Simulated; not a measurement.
# Ca (Cmcm) in the unnamed code: convergence with wavefunction cutoff

Aim: find how far wavefunction cutoff must go before the results for Ca settle, at r2SCAN. This setting moves, with any that are tied to it; all else stays.

All numbers are computed with the unnamed code; they aren't measurements. Logs are shortened: lines on timing, memory, paths and dates and some standing lists are left out, and cuts for length are marked.

### 1 The structure

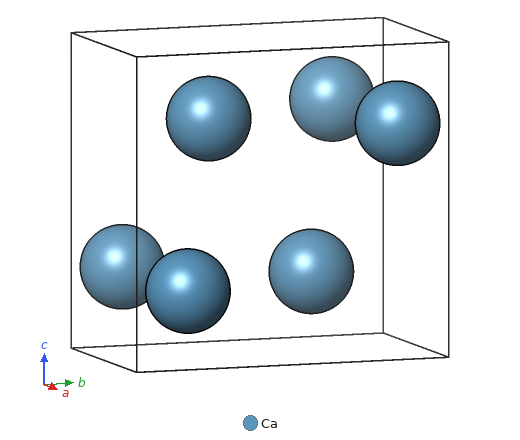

The structure, seen slightly off an axis (calcium blue).

This isn't the form of Ca at room conditions, which is fcc.

### 2 With wavefunction cutoff 400 eV

Input file input.yaml:

```yaml
crystal:
  lattice:
    - [1.971275995, -3.39549018, 0.0]
    - [1.971275995, 3.39549018, 0.0]
    - [0.0, 0.0, 6.50911174]
  atoms:
    - { symbol: Ca, position: [0.1644134, 0.8355866, 0.75] }
    - { symbol: Ca, position: [0.8355866, 0.1644134, 0.25] }
hamiltonian:
  xc: r2scan
  pseudopotentials: { kind: paw, source: jth }
kpoints:
  mp_grid: { grid: [7, 7, 4] }
scf:
  occupations: { method: methfessel_paxton, width: 0.1 }
output:
  forces: true
  stress: true
  eigenvalues: true
basis:
  ecutwfc: "400 eV"
```

Potentials or basis: JTH PAW.

The run is started by

```
dft run input.yaml --threads 2 --pin off --max-ram 5632MiB --backend cpu --events-out ev --progress --plain --runs-dir out
```

Wall time 1.9 s (2 threads of Intel Xeon 6975P-C (Granite Rapids), shared host); peak memory 0.52 GiB.

Results:

```
Free energy            : -3642.7384 eV
Pressure               : 0.1 GPa
Largest force          : 0.016 eV/Å
Band gap on the k mesh : none (metal or under the smearing width)
```

### 3 With wavefunction cutoff 500 eV

input.yaml, as its differences from that of step 2:

```diff
@@ -20,2 +20,2 @@
 basis:
-  ecutwfc: "400 eV"
+  ecutwfc: "500 eV"
```

Potentials or basis: JTH PAW.

The run is started by

```
dft run input.yaml --threads 2 --pin off --max-ram 5632MiB --backend cpu --events-out ev --progress --plain --runs-dir out
```

Wall time 2 s (2 threads of Intel Xeon 6975P-C (Granite Rapids), shared host); peak memory 0.58 GiB.

What came out:

- Free energy: -3642.8479 eV
- Pressure: 0.0 GPa
- Largest force: 0.016 eV/Å
- Band gap on the k mesh: none (metal or under the smearing width)

### 4 With wavefunction cutoff 600 eV

input.yaml, as its differences from that of step 3:

```diff
@@ -20,2 +20,2 @@
 basis:
-  ecutwfc: "500 eV"
+  ecutwfc: "600 eV"
```

The run is started by

```
dft run input.yaml --threads 2 --pin off --max-ram 5632MiB --backend cpu --events-out ev --progress --plain --runs-dir out
```

Wall time 2.9 s (2 threads of Intel Xeon 6975P-C (Granite Rapids), shared host); peak memory 0.66 GiB.

Results:

```
Free energy            : -3642.8636 eV
Pressure               : 0.0 GPa
Largest force          : 0.016 eV/Å
Band gap on the k mesh : none (metal or under the smearing width)
```

### 5 With wavefunction cutoff 700 eV

input.yaml, as its differences from that of step 4:

```diff
@@ -20,2 +20,2 @@
 basis:
-  ecutwfc: "600 eV"
+  ecutwfc: "700 eV"
```

The run is started by

```
dft run input.yaml --threads 2 --pin off --max-ram 5632MiB --backend cpu --events-out ev --progress --plain --runs-dir out
```

It took 3.2 s on 2 threads of Intel Xeon 6975P-C (Granite Rapids), shared host; peak memory 0.78 GiB.

What came out:

| Quantity | Value |
| --- | --- |
| Free energy | -3642.8646 eV |
| Pressure | 0.0 GPa |
| Largest force | 0.016 eV/Å |
| Band gap on the k mesh | none (metal or under the smearing width) |

### 6 With wavefunction cutoff 850 eV

input.yaml, as its differences from that of step 5:

```diff
@@ -20,2 +20,2 @@
 basis:
-  ecutwfc: "700 eV"
+  ecutwfc: "850 eV"
```

Potentials or basis: JTH PAW.

The run is started by

```
dft run input.yaml --threads 2 --pin off --max-ram 5632MiB --backend cpu --events-out ev --progress --plain --runs-dir out
```

Wall time 4.6 s (2 threads of Intel Xeon 6975P-C (Granite Rapids), shared host); peak memory 0.91 GiB.

It converged, with:

* Free energy: -3642.8681 eV
* Pressure: 0.0 GPa
* Largest force: 0.016 eV/Å
* Band gap on the k mesh: none (metal or under the smearing width)

### 7 With wavefunction cutoff 1000 eV

input.yaml, as its differences from that of step 6:

```diff
@@ -20,2 +20,2 @@
 basis:
-  ecutwfc: "850 eV"
+  ecutwfc: "1000 eV"
```

The run is started by

```
dft run input.yaml --threads 2 --pin off --max-ram 5632MiB --backend cpu --events-out ev --progress --plain --runs-dir out
```

Run time: 5.3 s. Hardware: 2 threads of Intel Xeon 6975P-C (Granite Rapids), shared host; peak memory 1.2 GiB.

It converged, with:

* Free energy: -3642.8694 eV
* Pressure: 0.0 GPa
* Largest force: 0.016 eV/Å
* Band gap on the k mesh: none (metal or under the smearing width)

### 8 With wavefunction cutoff 1200 eV

input.yaml, as its differences from that of step 7:

```diff
@@ -20,2 +20,2 @@
 basis:
-  ecutwfc: "1000 eV"
+  ecutwfc: "1200 eV"
```

The run is started by

```
dft run input.yaml --threads 2 --pin off --max-ram 5632MiB --backend cpu --events-out ev --progress --plain --runs-dir out
```

Wall time 6.7 s (2 threads of Intel Xeon 6975P-C (Granite Rapids), shared host); peak memory 1.2 GiB.

It converged, with:

* Free energy: -3642.8703 eV
* Pressure: 0.0 GPa
* Largest force: 0.016 eV/Å
* Band gap on the k mesh: none (metal or under the smearing width)

### 9 With wavefunction cutoff 1400 eV

input.yaml, as its differences from that of step 8:

```diff
@@ -20,2 +20,2 @@
 basis:
-  ecutwfc: "1200 eV"
+  ecutwfc: "1400 eV"
```

Potentials or basis: JTH PAW.

The run is started by

```
dft run input.yaml --threads 2 --pin off --max-ram 5632MiB --backend cpu --events-out ev --progress --plain --runs-dir out
```

It took 8.4 s on 2 threads of Intel Xeon 6975P-C (Granite Rapids), shared host; peak memory 1.4 GiB.

The run converged. Its results:

```yaml
Free_energy: -3642.8705 eV
Pressure: 0.0 GPa
Largest_force: 0.016 eV/Å
Band_gap_on_the_k_mesh: none (metal or under the smearing width)
```

### 10 With wavefunction cutoff 1700 eV

input.yaml, as its differences from that of step 9:

```diff
@@ -20,2 +20,2 @@
 basis:
-  ecutwfc: "1400 eV"
+  ecutwfc: "1700 eV"
```

Potentials or basis: JTH PAW.

The run is started by

```
dft run input.yaml --threads 2 --pin off --max-ram 5632MiB --backend cpu --events-out ev --progress --plain --runs-dir out
```

Log:

```text
Warning: the checks of this Ca dataset prove no rule for summing its radial tables, as where they were carried onto another mesh than they were made on, and Gregory's rule is taken, under which a leading mesh point left out moves its sums only by what lay on the interval it spanned. That does not make them correct, and they differ from Quantum ESPRESSO's on this file; a re-export a fraction of a mesh step off can move them. hamiltonian.pseudopotentials.radial_quadrature: simpson_from_first_knot sums it by `pw.x`'s rule; on a PAW file no value gives `pw.x`'s numbers. What more to know: hamiltonian.pseudopotentials.radial_quadrature, in the input reference
Warning: RAYON_NUM_THREADS=2 ignored (pool sized by the plan → 2); use --threads N
Engine: dft, x86_64-unknown-linux-gnu
Pseudopotentials: kind: paw
Pseudopotential: Ca, paw, valence charge 10, recommended cutoff 870 eV (normal), Ca.paw
Functional definition: r2SCAN
  parameter k0 = 0.174
  parameter k1 = 0.065
  parameter a1 = 4.9479
  exchange = r2scan_x(k0 = k0, k1 = k1, a1 = a1)
  correlation = r2scan_c
Crystal: 2 atoms, lattice volume = 87.137 Å³
Basis set: ecut = 1700 eV, 13925 PW (Γ), exchange–correlation on 216×216×360 points (64 copies of the dense FFT grid, shifted against one another)
Bands: 14, of which v1, the nominal top of the filled ones, is band 10 counted from 1 (9 counted from 0)
Symmetry: 8 space group operations
Space group: Cmcm (ITA 63), of the structure as read, at distance tolerance 4.4e-5 Å
k-points: 48 of 196
Non-local potential: Ca, projectors of the file, l = 0: 2, l = 1: 2, l = 2: 2
PAW form: soft (Blöchl's): semilocal exchange-correlation on the pseudo side does not see the compensation charge
PAW frozen core: Ca, regenerated for the run's functional (the file was generated under x = pbe(κ = 0.804, μ = 0.2195149727645171), c = pbe(β = 0.06672455060314922))
PAW one-centre angular grid: Ca, 590 points (default); XC on 160 Gauss nodes
Initial density: superposition of atomic densities (chi_scale 0.1, normalization cell)
Initial wavefunctions: pseudopotential atomic-orbital guess
Functional: x = r2scan, c = r2scan; τ floored in thin density (d = 2e-4 eV/Å³)
iter 1 solved again at ethr=2.06e-4 eV; its pass at ethr=3.10e-3 eV (dr2=4.12e-2 eV) is discarded
SCF iter   1: F=—  HF=-3642.744634 eV  |F-HF|=—  |Δ(HF+E_count)|=         —  Δρ=1.05e-2  dr2=4.20e-2  dr2_τ=3.80e-3  ethr=2.06e-4  ⟨swp⟩=1.0  Hψ=6012  notcnv=0
[... 8 lines left out ...]
SCF 1 converged in 7 iterations: F = -3642.871011 eV  dr2 = 1.41e-8
SCF converged after 7 iterations
Stability not checked: this state was not tested for a lower state beside it, because cold or Methfessel-Paxton smearing, or corrected tetrahedra, fill the levels in a way that the test cannot read (fill_not_monotonic; see scf.lower_state_search)
Free energy (F): -3642.871011 eV
Harris-Foulkes:  -3642.871011 eV  (|F-HF|=8.63e-9)
Internal energy: -3642.869241 eV  (E = F + TS)
E sigma→0 (E₀):  -3642.870568 eV
Entropy (-TS):   -0.001770 eV (-0.885 meV/atom)
Fermi energy:    4.873344 eV
--- Per-component energies (eV) ---
  E_band       = -373.219859
  E_kinetic    = 558.959971
  E_local      = -1864.856481  (includes V_loc(G=0)·N_el)
  E_nonlocal   = 269.148151
  E_hartree    = 562.761257
  E_xc         = -248.459214
  E_vxc        = -360.287843  (∫ρ·V_xc dr)
  E_paw        = -1738.111147  (= ΣΔE_a)
  E_vpaw       = -125.440679  (= ΣTr[D̂ρ^β])
  E_aug_tail   = 0.000009  (compensation charges beyond the density's cutoff)
  E_vtau       = 23.736064  (kinetic-family band-sum trace: ∫τ·v_τ [+ j·A + Jᵃ·Aᵃ] dr)
  E_ewald      = -1181.871621
  E_core_change = -0.440166  (= ΣΔE_core)
  E_smearing   = -0.001770  (= −TS)
  E_closure    = 0.000000  (closes the sum)
  Σ components = -3642.871011   (vs F -3642.871011, Δ=0.00e0)
--- Forces (eV/Å), atoms counted from 1 ---
  atom   1  Ca     0.00000000    -0.01586174    -0.00000000
  atom   2  Ca     0.00000000     0.01586174     0.00000000
  max |Σ_I F_I| component: 3.47e-18 eV/Å
--- Stress (GPa, compression-positive) ---
       -0.143844      -0.000000       0.000000
       -0.000000      -0.020365      -0.000000
        0.000000      -0.000000       0.207647
  P = ⅓ Tr σ = 0.0145 GPa (0.145 kbar)
--- Band table (eV; the first three rows and the last of 48) ---
  k-point 0: bands = ["-39.1138", "-39.1022", "-19.2524", "-19.1535", "-19.1502", "-19.1361", "-19.1347", "-19.1273", "0.5304", "3.7800", "4.3928", "7.3410", "7.3914", "7.4260"]
  k-point 1: bands = ["-39.1121", "-39.1039", "-19.2344", "-19.1510", "-19.1479", "-19.1458", "-19.1387", "-19.1369", "0.7986", "2.7108", "5.3677", "7.0700", "7.3445", "7.3835"]
  k-point 2: bands = ["-39.1080", "-39.1080", "-19.1904", "-19.1904", "-19.1448", "-19.1448", "-19.1424", "-19.1424", "1.5661", "1.5661", "6.3571", "6.3571", "7.3828", "7.3828"]
  k-point 47: bands = ["-39.0996", "-39.0996", "-19.2575", "-19.2575", "-19.1666", "-19.1666", "-19.1624", "-19.1624", "3.8137", "3.8137", "5.1783", "5.1783", "6.4820", "6.4820"]
```

Run time: 14 s. Hardware: 2 threads of Intel Xeon 6975P-C (Granite Rapids), shared host; peak memory 1.9 GiB.

What came out:

```yaml
Free_energy: -3642.8710 eV
Pressure: 0.0 GPa
Largest_force: 0.016 eV/Å
Band_gap_on_the_k_mesh: none (metal or under the smearing width)
```

### 11 The series at a glance

| wavefunction cutoff | energy less the tightest run, at zero smearing (meV/atom) | pressure (GPa) | SCF cycles | CPU time (s) | peak memory (GiB) |
| --- | --- | --- | --- | --- | --- |
| 400 eV | 66.31 | 0.07 | 7 | 3.5 | 0.52 |
| 500 eV | 11.56 | 0.00 | 7 | 3.9 | 0.58 |
| 600 eV | 3.69 | 0.01 | 7 | 5.5 | 0.66 |
| 700 eV | 3.21 | 0.01 | 7 | 6.2 | 0.78 |
| 850 eV | 1.44 | 0.02 | 7 | 8.8 | 0.91 |
| 1000 eV | 0.79 | 0.02 | 7 | 10 | 1.2 |
| 1200 eV | 0.37 | 0.02 | 7 | 13 | 1.2 |
| 1400 eV | 0.24 | 0.02 | 7 | 16 | 1.4 |
| 1700 eV | 0.00 | 0.01 | 7 | 27 | 1.9 |

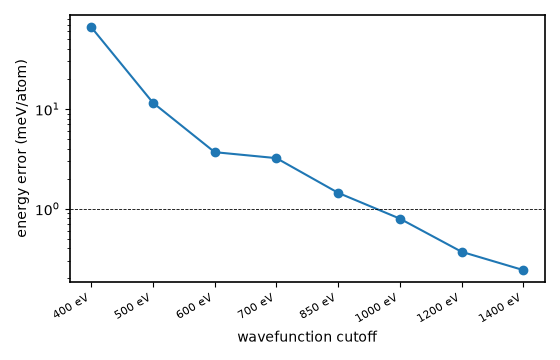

Size of the energy error against the tightest run, which is left out; errors under 0.01 meV/atom are drawn at 0.01, and the dashed line marks 1 meV/atom.

Against the tightest run, the energy stays within 1 meV/atom from 1000 eV on; the pressure stays within 0.1 GPa from 400 eV on. The tightest run that finished is the yardstick and may itself not be fully converged.
